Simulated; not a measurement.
System: AlAs, space group P6_3mc (No. 186).

Input of the run:
```
crystal:
  lattice:
    - [3.7616928331, 0.0, 0.0]
    - [-1.8808464166, 3.2577215547, 0.0]
    - [0.0, 0.0, 6.2133881934]
  atoms:
    - { symbol: Al, position: [0.3333333333, 0.6666666667, 0.0015722403] }
    - { symbol: Al, position: [0.6666666667, 0.3333333333, 0.5015722403] }
    - { symbol: As, position: [0.3333333333, 0.6666666667, 0.3744277597] }
    - { symbol: As, position: [0.6666666667, 0.3333333333, 0.8744277597] }
basis:
  ecutwfc: 420
kpoints:
  mp_grid: { grid: [12, 12, 6] }
hamiltonian:
  xc: pbe
scf:
  occupations: { method: fixed }
output:
  eigenvalues: true
phonons:
  method: dfpt
  dielectric: true
  rigid_motions: translations
  eigenvectors: true
```

Command:
```bash
dft run input.yaml --threads 1 --pin off --max-ram 3072MiB --backend cpu --events-out ev --progress --plain --runs-dir out
```

How it was computed, with an electronic-structure code: optical phonons of an insulator on the approach to the zone centre along x, y and z with the field of polar modes, imaginary frequencies are negative; plane waves with PAW datasets. Level: PBE, no spin polarisation.

wave cutoff 420 eV; k mesh 12×12×6; occupations fixed; pressure 22 GPa.

Describe the result: the polar optical modes, transverse and longitudinal, for each direction of approach to the zone centre.

Along x the polar lines lie at 435.2, 436.3, 467.1 cm⁻¹; along y the polar lines lie at 435.2, 436.3, 467.1 cm⁻¹; along z the polar lines lie at 435.2, 472.4 cm⁻¹ (lines above 2 % of the strongest).

```csv
at,frequency (cm⁻¹),degeneracy,dipole strength ((D/Å)²/amu)
x,9.3,2,0
x,239.0,1,0
x,435.2,1,9.02
x,435.7,2,0
x,436.3,1,10.8
x,447.4,1,0
x,467.1,1,9.02
y,9.3,2,0
y,239.0,1,0
y,435.2,1,9.02
y,435.7,2,0
y,436.3,1,10.8
y,447.4,1,0
y,467.1,1,9.02
z,9.3,2,0
z,239.0,1,0
z,435.2,2,18
z,435.7,2,0
z,447.4,1,0
z,472.4,1,10.8
```

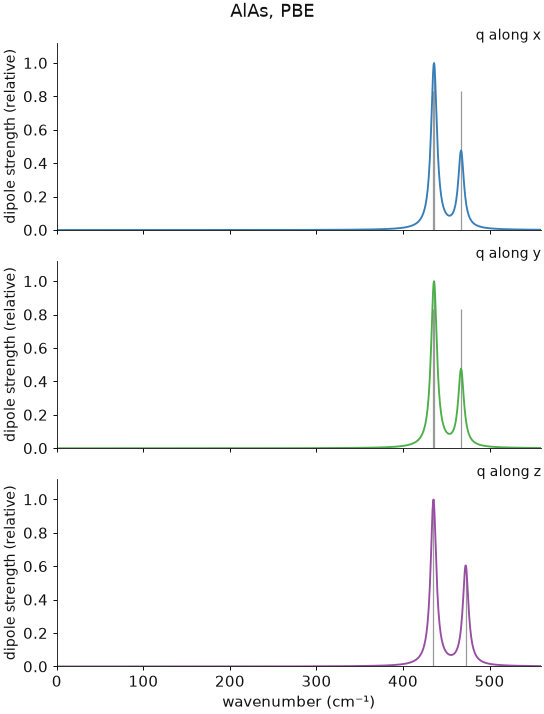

Lines are broadened by Lorentzians of 8 cm⁻¹ full width; each panel is scaled to its strongest line.

Limits of the calculation: response not fully shown to be converged on the k mesh.

Cost: the PBE phonon run behind this took 8.5 min (wall time) on one thread of Arm Neoverse V1, with a peak memory of 1.8 GiB. The host was shared, and the program was a development build.
